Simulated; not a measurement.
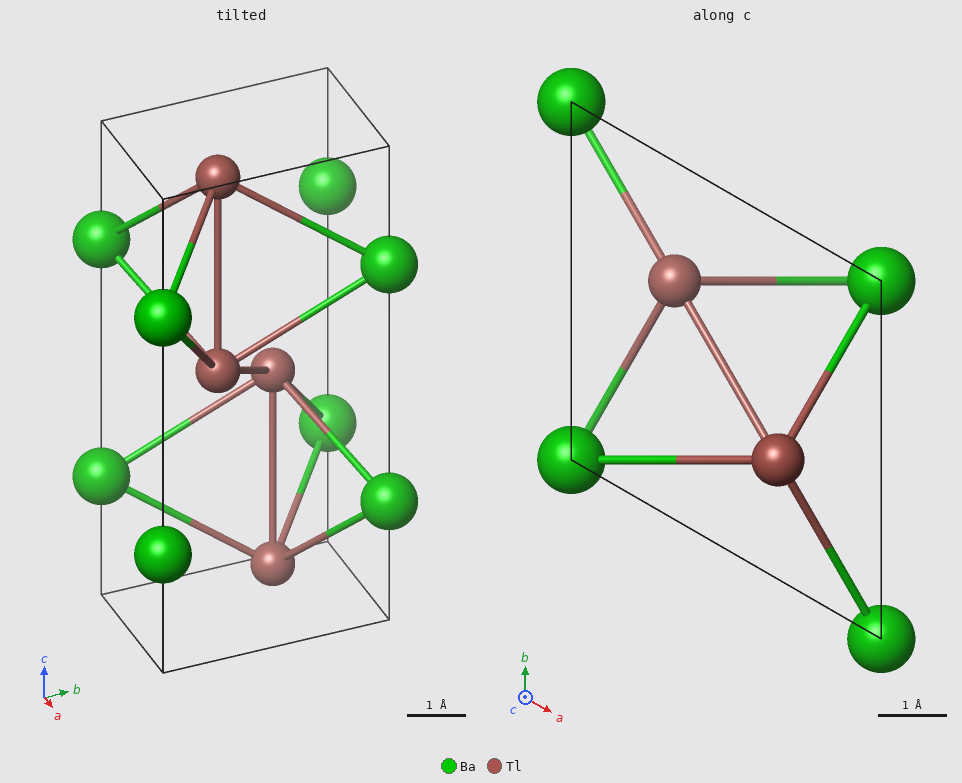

An orthographic ball-and-stick view of the structure, slightly off an axis and along the c axis. Atoms at the boundary of the conventional unit cell (the box) are drawn once for each face, edge or corner they touch. Cell: a = 5.29 Å, b = 5.29 Å, c = 8.57 Å, α = 90.00°, β = 90.00°, γ = 120.00°.

The structure comes from a structure listed in the Materials Project. Earlier steps of the study may have refined or changed the cell and positions. It went into a calculation with the program.

### In words:

Its composition is BaTl₂. The atoms follow space group P6_3/mmc (No. 194); the Bravais lattice is primitive hexagonal. With Z = 2, the cell contains 2 Ba, 4 Tl. By contacts within bonding range, the coordination numbers are Ba 6 and Tl 7.

Results below were computed with DFT r2SCAN, scalar-relativistic, plane waves, PAW; the settings were cutoff 500 eV, a 9×9×4 mesh of k-points, Gaussian smearing of 0.1 eV, no spin polarisation.

### Classify it as metallic or gapped, with the value.

No gap: in this calculation bands cross the Fermi level.

### What Bader charges do the atoms carry?

Ba +1.21 e; Tl -0.61 e.

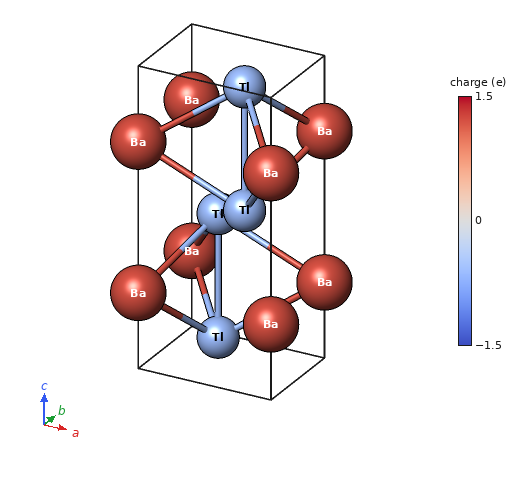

The atoms coloured by those charges. The run's cell of 6 atoms is drawn.

### Is the structure in equilibrium?

Yes. All forces vanish to within 0.01 eV/Å. The pressure is 0.0 GPa, close to zero.

Timing: the r2SCAN single point behind this (6 atoms in its input) took 2.4 min of wall time on one thread (processor not recorded). The program was a development build.
